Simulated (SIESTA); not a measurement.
# ZnCdSe$_{2}$: 7 runs along one coordinate

System: ZnCdSe$_{2}$ (P-4m2, 4 atoms in the cell).
Method: Kohn-Sham DFT of a periodic cell, LDA, PseudoDojo 0.4 standard, converted to PSML, no spin polarisation (SIESTA 5.4.2).

The 7 runs differ only in the geometry, by an even scaling of the cell at fixed fractional positions. The structure derives from a Materials Project entry.

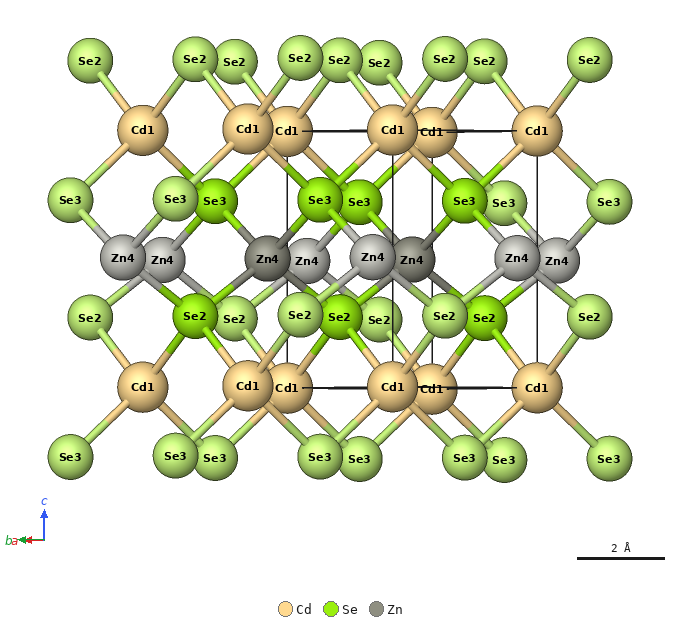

Figure 1. The structure of run 4 (ball-and-stick view of the cell of the calculation, repeated 1 × 2 × 1, seen at an oblique angle; neighbours outside the cell are drawn fainter; atoms are numbered from 1 in the order of the input). An atom can appear more than once, as a periodic image.

### Input of run 4
```
SystemName                      ZnCdSe2
SystemLabel                     ZnCdSe2
NumberOfSpecies                 3
NumberOfAtoms                   4
%block ChemicalSpeciesLabel
  1  48 Cd
  2  34 Se
  3  30 Zn
%endblock ChemicalSpeciesLabel

LatticeConstant                 1.0 Ang
%block LatticeVectors
     4.1504522600     0.0000000000     0.0000000000
     0.0000000000     4.1504522600     0.0000000000
     0.0000000000     0.0000000000     5.9619723100
%endblock LatticeVectors
AtomicCoordinatesFormat         Fractional
%block AtomicCoordinatesAndAtomicSpecies
     0.0000000000     0.0000000000     0.0000000000  1  Cd
     0.5000000000     0.0000000000     0.2739225900  2  Se
     0.0000000000     0.5000000000     0.7260774100  2  Se
     0.5000000000     0.5000000000     0.5000000000  3  Zn
%endblock AtomicCoordinatesAndAtomicSpecies

%block kgrid.MonkhorstPack
    7   0   0  0.0
    0   7   0  0.0
    0   0   5  0.0
%endblock kgrid.MonkhorstPack
XC.Functional                   LDA
XC.Authors                      PW92
PAO.BasisSize                   DZP
PAO.EnergyShift                 0.003 Ry
Mesh.Cutoff                     800 Ry
OccupationFunction              FD
ElectronicTemperature           0.05 eV
MaxSCFIterations                120
SCF.MustConverge                false
SCF.Mixer.Method                Pulay
SCF.Mixer.Weight                0.25
SCF.Mixer.History               8
SCF.DM.Tolerance                5.0e-05
SCF.H.Tolerance                 1.0e-03 eV
WriteForces                     true
Charge.Mulliken                 end
%block PAO.Basis
  Cd 5
  n=4 0 2
    2.630 0.000
  n=5 0 2
    7.445 0.000
  n=4 1 2
    2.973 0.000
  n=5 1 1
    7.445
  n=4 2 2
    4.594 0.000
  Se 4
  n=4 0 2
    5.129 0.000
  n=4 1 2
    6.695 0.000
  n=3 2 2
    2.657 0.000
  n=4 2 1
    6.695
  Zn 5
  n=3 0 2
    2.281 0.000
  n=4 0 2
    6.292 0.000
  n=3 1 2
    2.537 0.000
  n=4 1 1
    6.292
  n=3 2 2
    4.164 0.000
%endblock PAO.Basis
```

Command:
```bash
siesta ZnCdSe2.fdf > ZnCdSe2.out 2>&1
```

Lattice vectors (Å) and fractional positions of run 4:
```
   4.150452    0.000000    0.000000
   0.000000    4.150452    0.000000
   0.000000    0.000000    5.961972
Cd  0.000000  0.000000  0.000000
Se  0.500000  0.000000  0.273923
Se  0.000000  0.500000  0.726077
Zn  0.500000  0.500000  0.500000
```

Run 6 differs from it as follows:
```diff
-     4.1504522600     0.0000000000     0.0000000000
-     0.0000000000     4.1504522600     0.0000000000
-     0.0000000000     0.0000000000     5.9619723100
+     4.2050697373     0.0000000000     0.0000000000
+     0.0000000000     4.2050697373     0.0000000000
+     0.0000000000     0.0000000000     6.0404283112
```

### Results, with one run withheld

| run | volume per atom (Å³) | free energy per atom, from the lowest run given (meV) | pressure (GPa) | gap on the mesh (eV) |
| --- | --- | --- | --- | --- |
| 1 | 24.135 | 0.23 | 0.79 | 0.97 |
| 2 | 24.649 | 0.00 | −0.61 | 0.89 |
| 3 | 25.162 | 4.03 | −1.87 | 0.81 |
| 4 | 25.676 | 11.83 | −2.96 | 0.73 |
| 5 | 26.189 | 22.93 | −3.94 | 0.66 |
| 6 | 26.703 | ? | ? | ? |
| 7 | 27.216 | 53.55 | −5.55 | 0.53 |

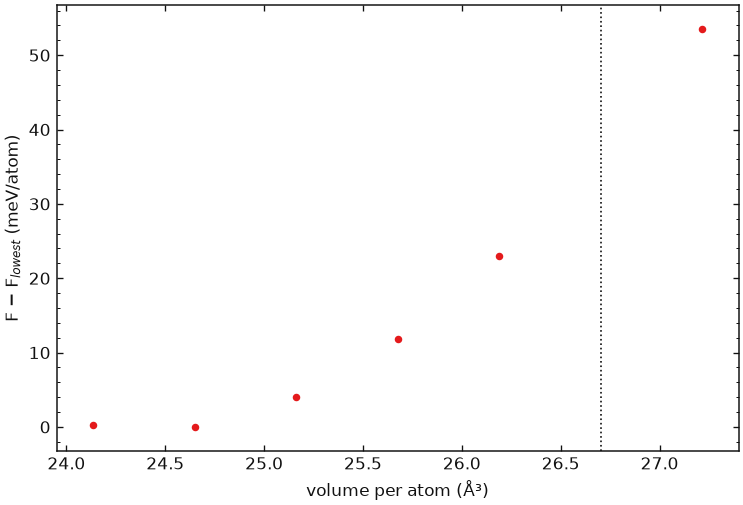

Figure 2. Free energy per atom of the runs given; the dotted line marks run 6.

What should run 6 give?

A cubic polynomial in V^(−2/3) (the Birch–Murnaghan form), fitted to the 6 runs given, misses them by under 0.01 meV per atom. With x = V^(−2/3) − 0.11551 Å⁻², it reads F = 8.3211 − 5267.6 x + 7.7891e+05 x² + 3.3798e+06 x³ (meV per atom). At run 6 it gives 36.97 meV per atom, and the run itself gives 36.96. The slope of the fit gives a pressure −dF/dV of −4.79 GPa there, and the run prints −4.79 GPa. The fit has its minimum at 24.415 Å³ per atom, where V d²F/dV² gives 66.9 GPa. Cell shape and fractional positions are held, so this is the stiffness under even scaling; the relaxed bulk modulus wasn't computed. The gap on the mesh goes, without turning, from 0.97 eV in run 1 to 0.53 eV in run 7; run 6 has 0.59 eV. These are gaps of this functional on this mesh, which can miss the band edges; they aren't the measured gap.

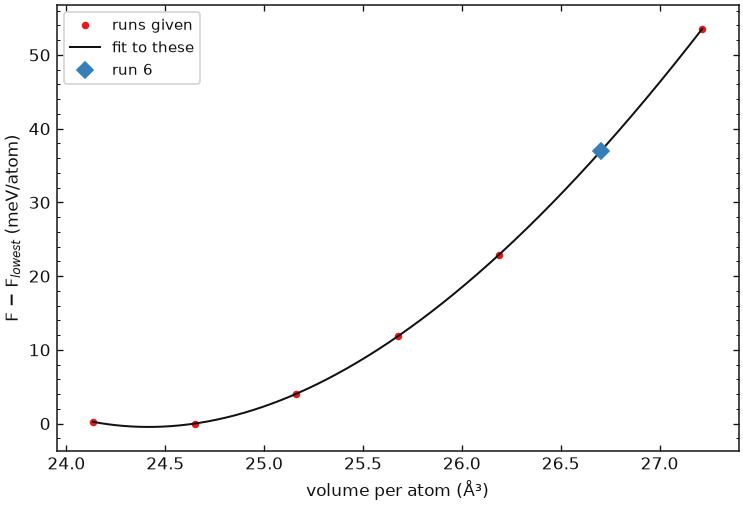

Figure 3. The fit and the withheld run.

### Some lines of the output (run 6)
```
[...]
outcell: Cell volume (Ang**3)        :    106.8105
stepf: Fermi-Dirac step function
siesta: Etot    =    -17035.392409
siesta: FreeEng =    -17035.394361
        iscf     Eharris(eV)        E_KS(eV)     FreeEng(eV)     dDmax    Ef(eV) dHmax(eV)
siesta: E_KS(eV) =           -17049.5825
siesta: E_KS - E_eggbox =    -17049.5825
siesta: Etot    =    -17049.582486
siesta: FreeEng =    -17049.582517
siesta:         Fermi =      -4.419732
siesta: Cell volume =        106.810547 Ang**3
    Orbital volume contribution        =           2.769645 eV
```

Notes: Points of doubt noted for this run: mulliken charges of long orbitals; valence orbitals made in semicore potential. With a small basis of atomic orbitals these values can differ much from converged plane-wave results.

Time and hardware: 7 timed runs behind this (LDA single point; inputs of 4 atoms) took 60 to 65 s of wall time each (median 62 s), on one thread of Arm Neoverse V1. Launch command of the longest: `siesta < ZnCdSe2.fdf > ZnCdSe2.out 2>&1`. The hosts were shared with other jobs.
